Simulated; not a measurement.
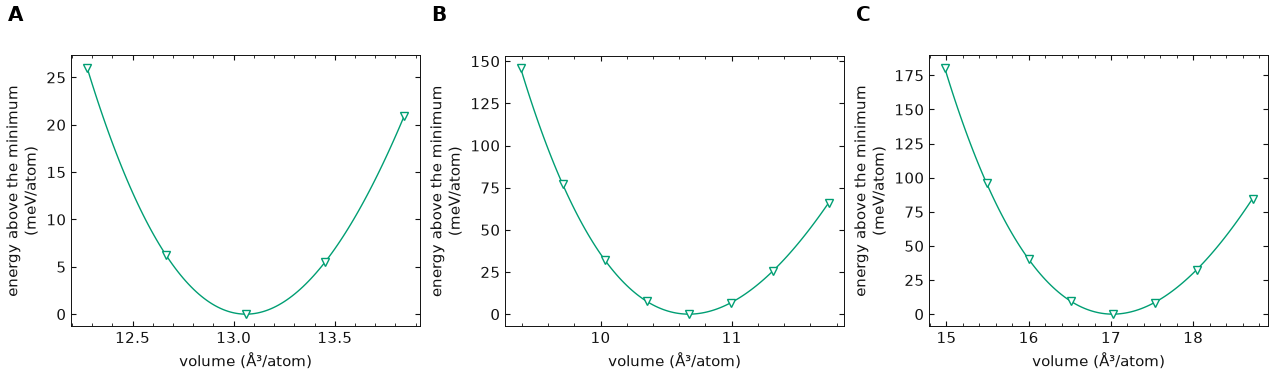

Each panel shows the energy above the minimum against volume for one of these solids: FeSi, P2_13 (No. 198); Si₂Ni, Fm-3m (No. 225); TaAs, I4_1md (No. 109).

How it was computed, with an electronic-structure code: third-order Birch-Murnaghan fit to density functional energies at scaled volumes of the given relaxed cell, shape and atoms relaxed at each volume (as far as symmetry leaves them free); energies count from the fitted minimum; plane waves with PAW datasets, Γ-centred k mesh. Level: PBEsol, no spin polarisation.

**Which panel belongs to which solid?**

A is Si₂Ni (energy above the minimum from 0.0 meV/atom to 26.0 meV/atom, V0 13.06 Å³/atom, B0 158 GPa); B is FeSi (energy above the minimum from 0.0 meV/atom to 145.8 meV/atom, V0 10.67 Å³/atom, B0 238 GPa); C is TaAs (energy above the minimum from 0.0 meV/atom to 180.6 meV/atom, V0 17.02 Å³/atom, B0 189 GPa).

For FeSi, limits of the calculation: a crossing between the sampled k points may be missed; run without spin, though Fe often carries a moment.

For Si₂Ni, limits of the calculation: no spin polarisation, a magnetic state may lie lower.

For TaAs, limits of the calculation: the gap is small or closes, and spin-orbit coupling could change it.

Timing: 20 of the runs behind this (inputs of 3 to 8 atoms) needed 4.2 s to 2.9 min of wall time each (median 33 s), on 1 to 2 threads of various AMD EPYC, Arm Neoverse and Intel Xeon processors. The hosts were shared with other jobs. The program was a development build.
